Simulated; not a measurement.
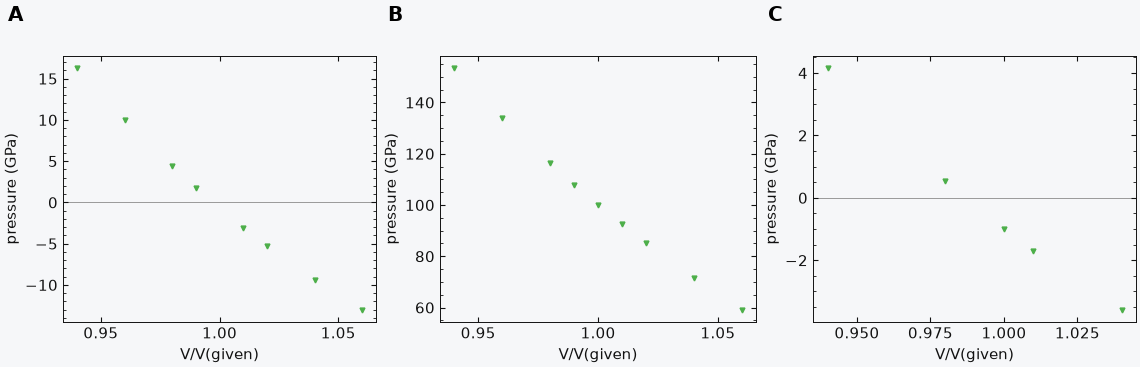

Each panel shows the pressure against V/V(given) for one of these solids: LaSe, Fm-3m (No. 225), 27.7 Å³/atom; NbRh, P4/mmm (No. 123), 15.4 Å³/atom; Re, P6_3/mmc (No. 194), 12.2 Å³/atom.

Calculation: periodic Kohn-Sham DFT of a crystal at fixed atoms, scaled to the stated factor times the given cell; pressure positive in compression, energy less spherical unpolarised free atoms. Level: PBEsol.

Match the panels to the solids.

Answer. A is NbRh (pressure from −13.0 GPa to 16.3 GPa); B is Re (pressure from 59.1 GPa to 153.6 GPa); C is LaSe (pressure from −3.587 GPa to 4.171 GPa).

For LaSe, limits of the calculation: no spin-orbit coupling on heavy atoms.

For NbRh, limits of the calculation: PAW files made with PBE; field gradient without spin-orbit coupling on heavy atoms; no gap: field gradients move with the k mesh; the atomic fractions, and in a volume scan the shape, are frozen while scaling, which makes layered, chain and framework solids too stiff.

For Re, limits of the calculation: cell far from its zero-pressure volume; field gradient without spin-orbit coupling on heavy atoms; no gap: field gradients move with the k mesh; no spin-orbit coupling on heavy atoms; the volumes run don't bracket the minimum of the energy, so any equilibrium value is extrapolated; the atomic fractions, and in a volume scan the shape, are frozen while scaling, which makes layered, chain and framework solids too stiff.

Timing: 22 timed runs behind this (inputs of 2 atoms) needed 3.9 to 75 s of wall time each (median 6.6 s), on one thread of various Arm Neoverse and Intel Xeon processors. Launch command: `dft run input.yaml --threads 1 --pin off --max-ram 3072MiB --backend cpu --events-out ev --progress --plain --runs-dir out`. The hosts were shared, and the program was a development build.
